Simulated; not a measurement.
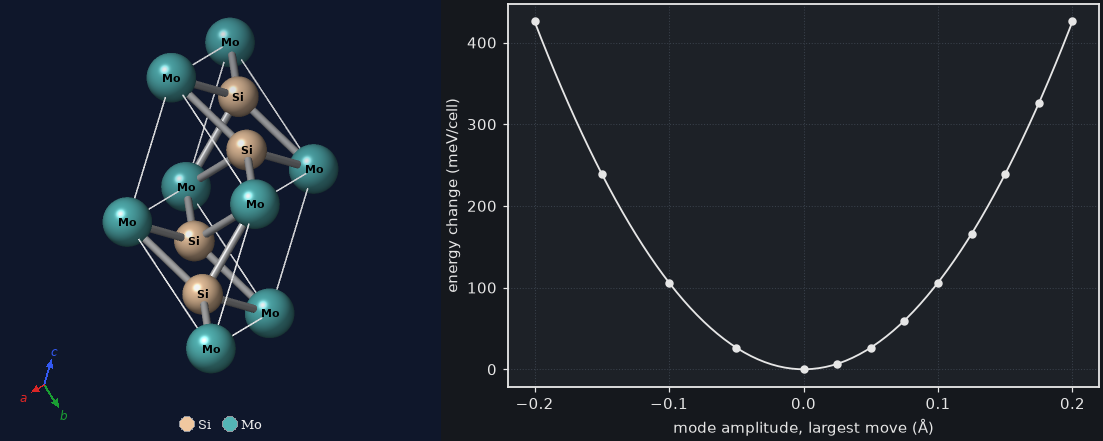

The plot gives the computed energy change against mode amplitude for Si₂Mo, space group I4/mmm (No. 139). The cell is drawn beside the plot.

Structure:
```xyz
3
Lattice="-1.6084 1.6084 3.9365 1.6084 -1.6084 3.9365 1.6084 1.6084 -3.9365" Properties=species:S:1:pos:R:3 pbc="T T T"
Si    0.0000    0.0000    2.6382
Si    0.0000    0.0000    5.2348
Mo    0.0000    0.0000    0.0000
```

Displacement pattern for amplitude 1 (x, y, z for each atom, in the order of the cell):
```csv
atom,x,y,z
Si1,1.00,0.00,0.00
Si2,-1.00,0.00,0.00
Mo3,0.00,0.00,0.00
```

Method: a normal mode of the cell frozen into a crystal at growing amplitude, by plane-wave density functional theory with PAW datasets, free energies less that of the undisturbed cell; scalar-relativistic. Level: PBE, no spin polarisation.

- wave cutoff: 420 eV
- k mesh: 20×20×20
- occupations: Gaussian
- smearing width: 0.15 eV
- k shift: (0, 0, 0) (mesh steps)
- start: relaxed

The points at mode amplitude −0.15, −0.05, 0.1 and 0.2 follow from computed ones by symmetry.

> Is the starting structure at a minimum along this coordinate?

Yes: the energy rises on both sides of the starting structure, which is therefore a minimum along this path.

> What does the calculation give for the harmonic force constant k (E = k x²/2 near the start)?

21.2 eV/Å².

> What does the calculation give for the phonon wavenumber?

320 cm⁻¹.

Time and hardware: 9 of the runs behind this (PBE single point; inputs of 3 atoms) took 17 to 50 s of wall time each (median 36 s), on 1 to 2 threads of Arm Neoverse V1 or Arm Neoverse V2. Launch command of the longest: `dft run input.yaml --threads 2 --pin off --max-ram 5120MiB --backend cpu --events-out ev --progress --plain --runs-dir out`. The hosts were shared, so the times are rough. The program was a development build.
